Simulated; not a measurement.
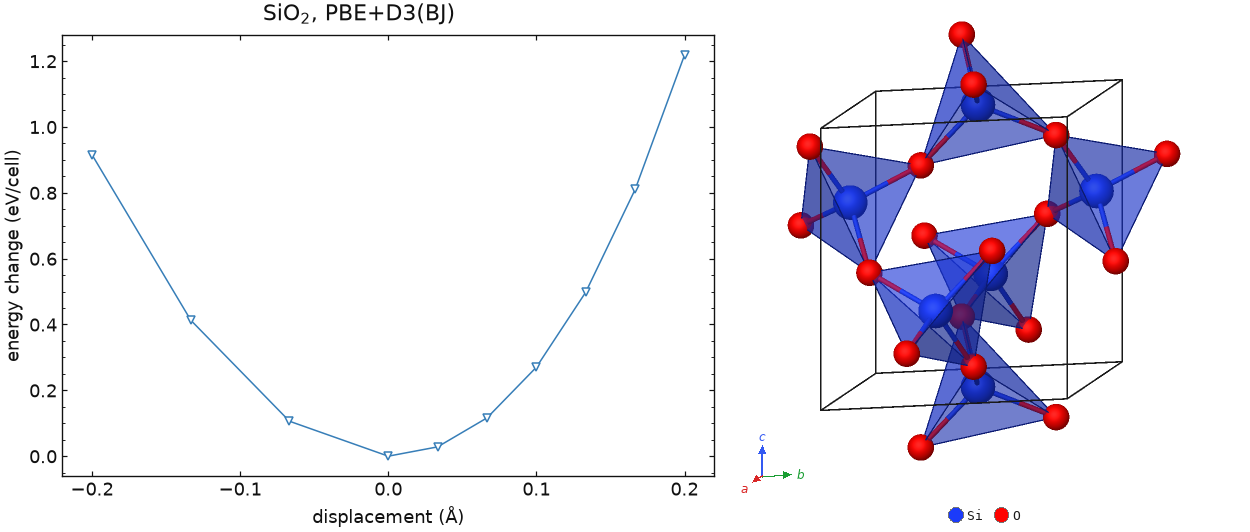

The picture above shows the energy change against displacement for SiO₂, space group P3_221 (No. 154). The cell is drawn beside the plot.

The given structure:
```yaml
crystal:
  lattice:
    - [4.91528, 0.00000, 0.00000]
    - [-2.45764, 4.25676, 0.00000]
    - [0.00000, 0.00000, 5.42209]
  atoms:
    - { symbol: Si, position: [0.46612, 0.00000, 0.66667] }
    - { symbol: Si, position: [0.00000, 0.46612, 0.33333] }
    - { symbol: Si, position: [0.53388, 0.53388, 0.00000] }
    - { symbol: O, position: [0.27398, 0.41015, 0.22023] }
    - { symbol: O, position: [0.58985, 0.86384, 0.88690] }
    - { symbol: O, position: [0.13616, 0.72602, 0.55356] }
    - { symbol: O, position: [0.41015, 0.27398, 0.77977] }
    - { symbol: O, position: [0.86384, 0.58985, 0.11310] }
    - { symbol: O, position: [0.72602, 0.13616, 0.44644] }
```

Computed with an electronic-structure code: one atom of a crystal moved along a line, all else fixed, by plane-wave density functional theory with PAW datasets, free energies less that of the undisturbed cell, pressure positive in compression; scalar-relativistic. Level: PBE with D3(BJ), no spin polarisation.

- wave cutoff: 420 eV
- k mesh: 6×6×4
- occupations: Gaussian
- smearing width: 0.05 eV
- k shift: (0, 0, 0) (mesh steps)
- start: relaxed
- moved atom: 4
- direction: (−0.9142, 0.1467, 0.3777) (Cartesian unit vector)

From this curve and the settings, what does the calculation give for the force along the direction (sum over moved atoms), pressure and gap on the k mesh at the same points?

The force along the direction (sum over moved atoms) falls from 9.0 eV/Å at displacement −0.2000 Å to −13.8 eV/Å at 0.2000 Å, and changes sign near 0.000 Å. The pressure goes from 2.139 GPa at displacement −0.2000 Å to 5.480 GPa at 0.2000 Å, not monotonically, with a low of −0.031 GPa at −0.0667 Å. The gap on the k mesh stays open and runs from 5.621 eV at displacement −0.2000 Å to 5.739 eV at 0.2000 Å, with its largest value, 5.836 eV, at 0.0333 Å.

```tsv
displacement (Å)	force along the direction (sum over moved atoms) (eV/Å)	pressure (GPa)	gap on the k mesh (eV)
-0.2000	9.0	2.139	5.621
-0.1333	6.1	0.701	5.738
-0.0667	3.1	-0.031	5.808
0.0000	0.0	-0.016	5.834
0.0333	-1.7	0.295	5.836
0.0667	-3.6	0.826	5.831
0.1000	-5.7	1.589	5.819
0.1333	-8.0	2.603	5.800
0.1667	-10.7	3.895	5.773
0.2000	-13.8	5.480	5.739
```

Timing: 10 of the runs behind this (PBE+D3(BJ) single point; inputs of 9 atoms) took 2.5 to 11 s of wall time each (median 7 s), on 2 threads of Intel Xeon 6975P-C (Granite Rapids) or Intel Xeon Platinum 8488C (Sapphire Rapids). Launch command: `dft run input.yaml --threads 2 --pin off --max-ram 5120MiB --backend cpu --events-out ev --progress --plain --runs-dir out`. The hosts were shared with other jobs. The program was a development build.
